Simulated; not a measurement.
A series of calculations on TiAl

Part 1: One mode

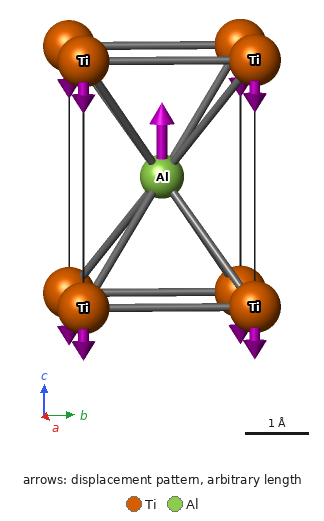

One vibrational mode of solid TiAl relaxed at 11 GPa at the zone centre. The purple arrows give the relative displacements of the atoms. Style: ball-and-stick. Shown: the cell of the calculation, from a free direction.

These are results of DFT PBE, scalar-relativistic, plane waves, PAW, not measurements.

Input
```yaml
crystal:
  lattice:
    - [2.7492831114, 0.0, 0.0]
    - [0.0, 2.7492831114, 0.0]
    - [0.0, 0.0, 3.9615676366]
  atoms:
    - { symbol: Ti, position: [0.0, 0.0, 0.0] }
    - { symbol: Al, position: [0.5, 0.5, 0.5] }
basis:
  ecutwfc: 420
kpoints:
  mp_grid: { grid: [16, 16, 10] }
hamiltonian:
  xc: pbe
scf:
  occupations: { method: fermi_dirac, width: 0.15 }
output:
  eigenvalues: true
phonons:
  method: dfpt
  eigenvectors: true
```

Command:
```bash
dft run input.yaml --threads 1 --pin off --max-ram 3072MiB --backend cpu --events-out ev --progress --plain --runs-dir out
```

The frequencies depend somewhat on the k-mesh and the smearing.

What mode is this, and where does it lie in the spectrum?

This is the A₂u mode at 10.6 THz, the highest optical level, infrared-active by symmetry. The Al sublattice moves against the Ti sublattice, along c; the kinetic energy is shared as Al 64 %, Ti 36 %. In this calculation the crystal has no gap, so free carriers would screen its infrared response.

Part 2: One mode

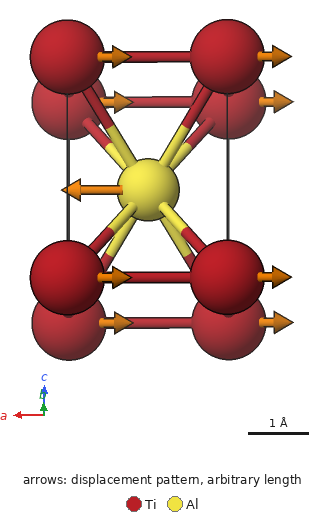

One vibrational mode of solid TiAl relaxed at 22 GPa at the zone centre. The orange arrows give the relative displacements of the atoms. Style: ball-and-stick. Shown: the cell of the calculation, from a free direction.

Computed with an electronic-structure code, DFT PBE, scalar-relativistic, plane waves, PAW.

The input:
```yaml
crystal:
  lattice:
    - [2.6922733107, 0.0, 0.0]
    - [0.0, 2.6922733107, 0.0]
    - [0.0, 0.0, 3.8749991189]
  atoms:
    - { symbol: Ti, position: [0.0, 0.0, 0.0] }
    - { symbol: Al, position: [0.5, 0.5, 0.5] }
basis:
  ecutwfc: 420
kpoints:
  mp_grid: { grid: [16, 16, 10] }
hamiltonian:
  xc: pbe
scf:
  occupations: { method: fermi_dirac, width: 0.15 }
output:
  eigenvalues: true
phonons:
  method: dfpt
  eigenvectors: true
```

Run as
```bash
dft run input.yaml --threads 1 --pin off --max-ram 3072MiB --backend cpu --events-out ev --progress --plain --runs-dir out
```

The frequencies depend somewhat on the k-mesh and the smearing.

Describe the mode and give its frequency.

This is the E_u mode (doubly degenerate; one member of the set is drawn) at 319 cm⁻¹, the lowest optical level, infrared-active by symmetry. The Al sublattice moves against the Ti sublattice, along a; the kinetic energy is shared as Al 64 %, Ti 36 %. In this calculation the crystal has no gap, so free carriers would screen its infrared response.

Part 3: Softest mode

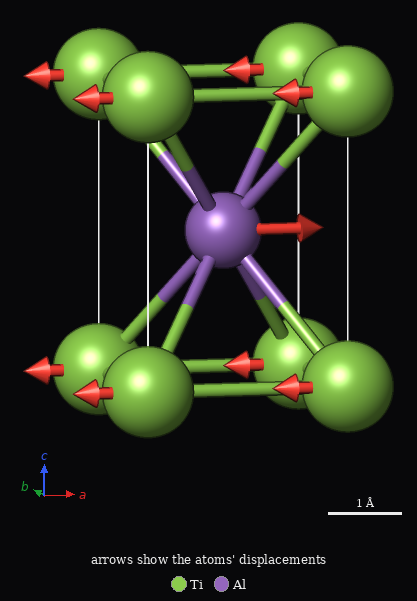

The lowest optical mode of solid TiAl, space group P4/mmm (No. 123), at the zone centre. Displacements are drawn as red arrows; their common scale and sign are arbitrary. Style: ball-and-stick. Shown: the cell of the calculation, slightly off an axis.

Level of theory: DFT PBE, scalar-relativistic, plane waves, PAW. Settings: plane-wave cutoff 420 eV; k-point mesh 14 × 14 × 10; occupations fermi dirac; smearing width 0.15 eV; no spin polarisation.

The frequencies depend somewhat on the k-mesh and the smearing.

Question: Is this crystal at a minimum with respect to the drawn distortion?

Answer: Yes: this softest mode has a real frequency, and so have all others here. That speaks for this wave vector alone: the rest of the zone isn't judged here. This is the E_u mode (doubly degenerate; one member of the set is drawn) at 32.2 meV, the lowest optical level, infrared-active by symmetry. The Al sublattice moves against the Ti sublattice, along a; the kinetic energy is shared as Al 64 %, Ti 36 %. In this calculation the crystal has no gap, so free carriers would screen its infrared response.

Part 4: Softest mode

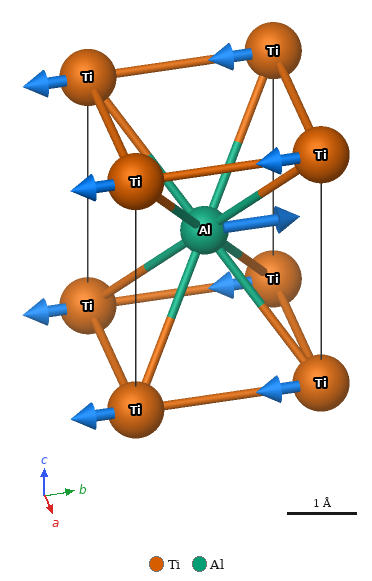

The lowest optical mode of a crystal of TiAl relaxed at 5 GPa, space group P4/mmm (No. 123), at the zone centre. Displacements are drawn as blue arrows; their common scale and sign are arbitrary. A ball-and-stick model of the cell of the calculation, seen from a free direction.

The calculation used DFT PBE, scalar-relativistic, plane waves, PAW.

Input file:
```yaml
crystal:
  lattice:
    - [2.7873188653, 0.0, 0.0]
    - [0.0, 2.7873188653, 0.0]
    - [0.0, 0.0, 4.019506198]
  atoms:
    - { symbol: Ti, position: [0.0, 0.0, 0.0] }
    - { symbol: Al, position: [0.5, 0.5, 0.5] }
basis:
  ecutwfc: 420
kpoints:
  mp_grid: { grid: [16, 16, 10] }
hamiltonian:
  xc: pbe
scf:
  occupations: { method: fermi_dirac, width: 0.15 }
output:
  eigenvalues: true
phonons:
  method: dfpt
  eigenvectors: true
```

Command:
```bash
dft run input.yaml --threads 1 --pin off --max-ram 3072MiB --backend cpu --events-out ev --progress --plain --runs-dir out
```

The frequencies depend somewhat on the k-mesh and the smearing.

Question: Is the structure stable against all modes at this point?

Answer: Yes: this softest mode has a real frequency, and so have all others here. That speaks for this wave vector alone: the rest of the zone isn't judged here. This is the E_u mode (doubly degenerate; one member of the set is drawn) at 276 cm⁻¹, the lowest optical level, infrared-active by symmetry. The Al sublattice moves against the Ti sublattice, along b; the kinetic energy is shared as Al 64 %, Ti 36 %. In this calculation the crystal has no gap, so free carriers would screen its infrared response.

Timing: 4 timed runs behind this (PBE phonon) needed 57 to 68 s of wall time each, on one thread of AMD EPYC 7R43 (Zen 3). The hosts were shared, so the times are rough. The program was a development build.
